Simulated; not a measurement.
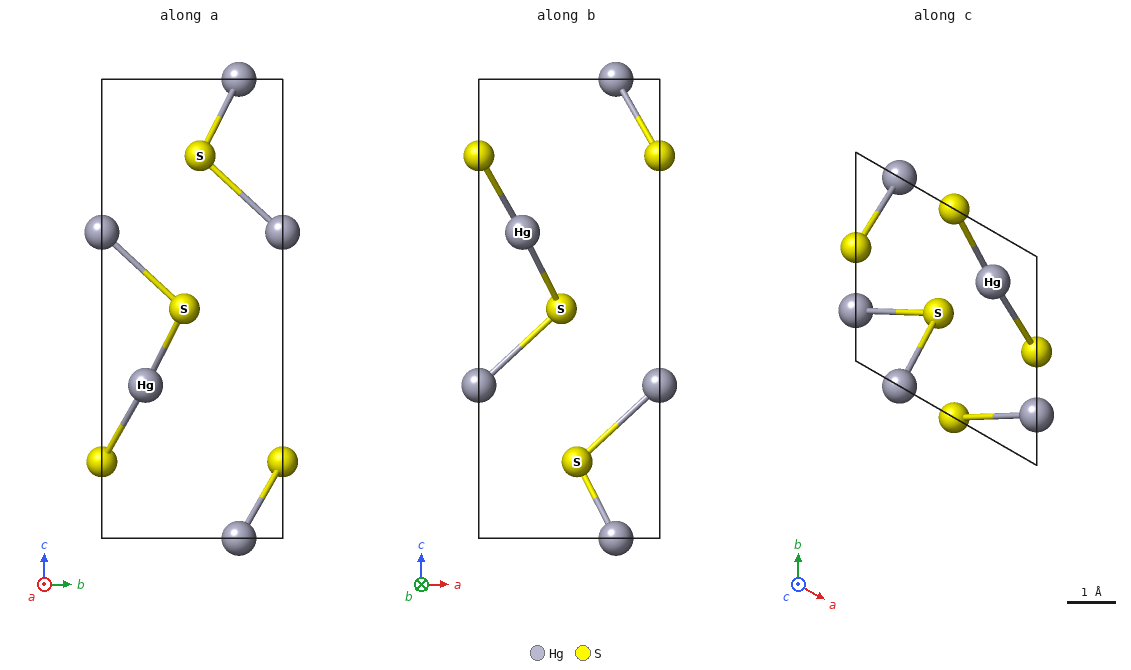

Figure: ball-and-stick view along the a axis, along the b axis and along the c axis. The parallelepiped is the conventional unit cell.

Cell dimensions are a = 4.431 Å, b = 4.431 Å, c = 9.746 Å, α = 90.00°, β = 90.00°, γ = 120.00°.

The bonds drawn are Hg–S up to 3.01 Å (cut-off distances).

### Work out the formula from the picture.

HgS. The cell holds 3 Hg, 3 S, counting shared atoms by their share.

### Space group?

P3_221 (No. 154), with Hg on 3a and S on 3b.

### Give the coordination environment of S.

Each S has two Hg in a bent arrangement at about 2.4 Å.

### What kind of network do the bonds form?

The bonds build HgS chains along [001].

Origin of the cell: a structure listed in the Materials Project. Earlier steps of the study may have refined or changed the cell and positions. A calculation with the program used it as input.

A run of the PBE single point behind this (6 atoms in its input) took 3.8 s of wall time on one thread of Intel Xeon 6975P-C (Granite Rapids), with a peak memory of 0.4 GiB. The host was shared, so the time is rough. The program was a development build.
